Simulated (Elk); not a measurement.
# HgSe: 7 runs along one coordinate

System: HgSe (F-43m, 2 atoms in the cell).
Method: Kohn-Sham DFT of a periodic cell, LDA, APW+lo converged, no spin polarisation (Elk 11.2.3 (patched build)).

The 7 runs differ only in the geometry, by an even scaling of the cell at fixed fractional positions. The structure derives from an entry of the Crystallography Open Database.

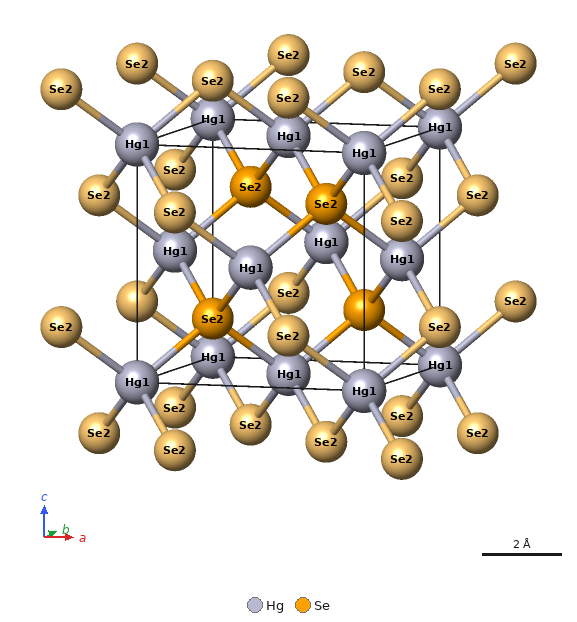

Figure 1. The structure of run 4 (ball-and-stick view of the cell 4 times as large as that of the calculation, set on its symmetry axes, seen slightly off an axis; neighbours outside the cell are drawn fainter; atoms are numbered from 1 in the order of the input). An atom can appear more than once, as a periodic image.

## Input of run 4
```
tasks
  0

xctype
  3

rgkmax
  10.0

gmaxvr
  20.0

lmaxapw
  10

lmaxo
  8

nrmtscf
  1.5

nxlo
  2

lorbcnd
  .true.

nempty
  8

epspot
  1e-06

epsengy
  1e-05

maxscl
  120

stype
  3

swidth
  0.001837466

tforce
  .true.

sppath
  './'

avec
  0.00000000000 5.74287769274 5.74287769274
  5.74287769274 0.00000000000 5.74287769274
  5.74287769274 5.74287769274 0.00000000000

atoms
  2
  'Hg.in'
  1
  0.0000000000 0.0000000000 0.0000000000   0.000 0.000 0.000
  'Se.in'
  1
  0.7500000000 0.7500000000 0.7500000000   0.000 0.000 0.000

ngridk
  8 8 8
```

Command:
```bash
OMP_NUM_THREADS=2 elk
```

Lattice vectors (Å) and fractional positions of run 4:
```
   0.000000    3.039000    3.039000
   3.039000    0.000000    3.039000
   3.039000    3.039000    0.000000
Hg  0.000000  0.000000  0.000000
Se  0.750000  0.750000  0.750000
```

Run 3 has the same physical settings and fractional positions; its lattice vectors (Å) are:
```
   0.000000    3.018603    3.018603
   3.018603    0.000000    3.018603
   3.018603    3.018603    0.000000
```

## Results, with one run withheld

```csv
run,volume per atom (Å³),"free energy per atom, from the lowest run given (meV)"
1,26.383,16.20
2,26.944,6.01
3,27.505,?
4,28.067,0.00
5,28.628,3.16
6,29.189,9.78
7,29.751,19.51
```

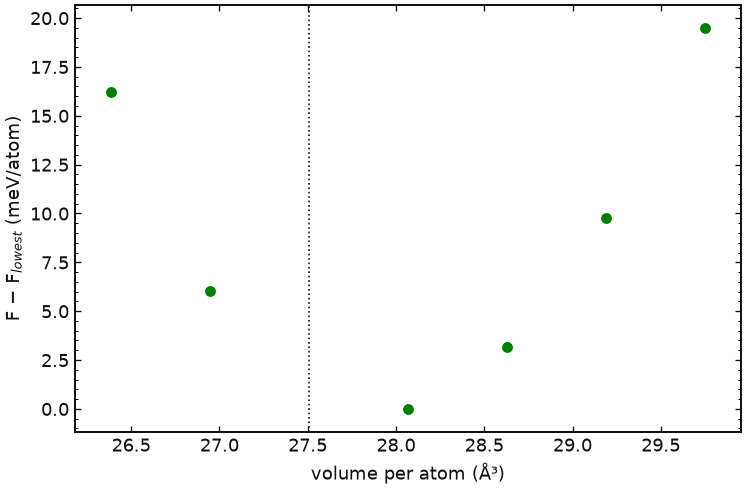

Figure 2. Free energy per atom of the runs given; the dotted line marks run 3.

Estimate the energy of run 3 from the others.

A cubic polynomial in V^(−2/3) (the Birch–Murnaghan form), fitted to the 6 runs given, misses them by at most 0.01 meV per atom. With x = V^(−2/3) − 0.10815 Å⁻², it reads F = 0.13567 − 1115 x + 9.4976e+05 x² + 4.1789e+06 x³ (meV per atom). At run 3 it gives 0.79 meV per atom, and the run itself gives 0.78. The fit has its minimum at 27.890 Å³ per atom, where V d²F/dV² gives 57.8 GPa: the bulk modulus at this level, since symmetry fixes the shape and the positions.

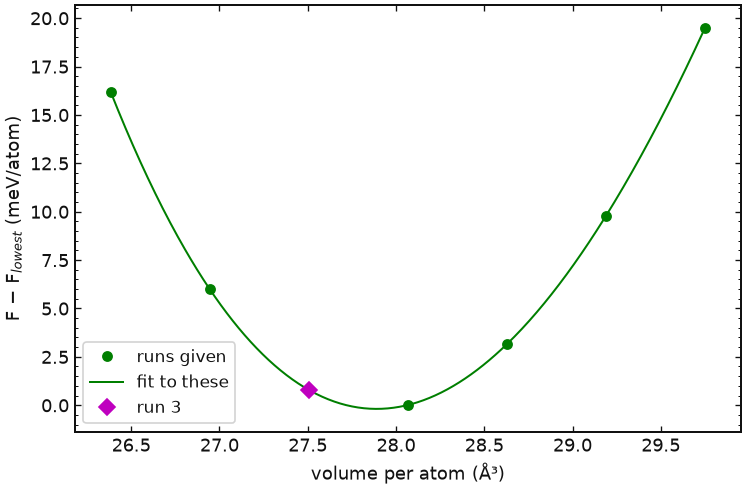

Figure 3. The fit and the withheld run.

## End of the output (run 3)
```
[...]
 core                        :    80.00000000
 valence                     :    34.00000000
 interstitial                :    3.977212437
 muffin-tins (core leakage)
  species : 1 (Hg)
   atom 1                    :    78.29365509     (  0.3654298744E-03)
  species : 2 (Se)
   atom 1                    :    31.72913248     (  0.3047627722E-03)
 total in muffin-tins        :    110.0227876
 total calculated charge     :    113.9994415
 total charge                :    114.0000000
 error                       :   0.5584534085E-03

┌──────────────────────────────┐
│ Self-consistent loop stopped │
└──────────────────────────────┘

Warning : core states of species 1 leak from the muffin-tin :   0.3654298744E-03

Warning : core states of species 2 leak from the muffin-tin :   0.3047627722E-03

Wrote STATE.OUT

Forces :
 species :    1 (Hg)
  atom :    1
   Hellmann-Feynman          :     0.00000000   -0.00000000   -0.00000000
   IBS                       :    -0.00000000    0.00000000    0.00000000
   total force               :     0.00000000    0.00000000   -0.00000000
   total magnitude           :     0.00000000
 species :    2 (Se)
  atom :    1
   Hellmann-Feynman          :     0.00000000    0.00000000    0.00000000
   IBS                       :    -0.00000000   -0.00000000   -0.00000000
   total force               :    -0.00000000   -0.00000000    0.00000000
   total magnitude           :     0.00000000
```

The program warns: core states of species 1 leak from the muffin-tin; core states of species 2 leak from the muffin-tin. Spin–orbit coupling is left out, which matters for Hg.

Cost: 7 timed runs behind this (LDA equation of state; inputs of 2 atoms) took 2.9 to 3.4 min of wall time each (median 3.1 min), on 2 threads of Arm Neoverse V1. The hosts were shared with other jobs, which can slow a run.
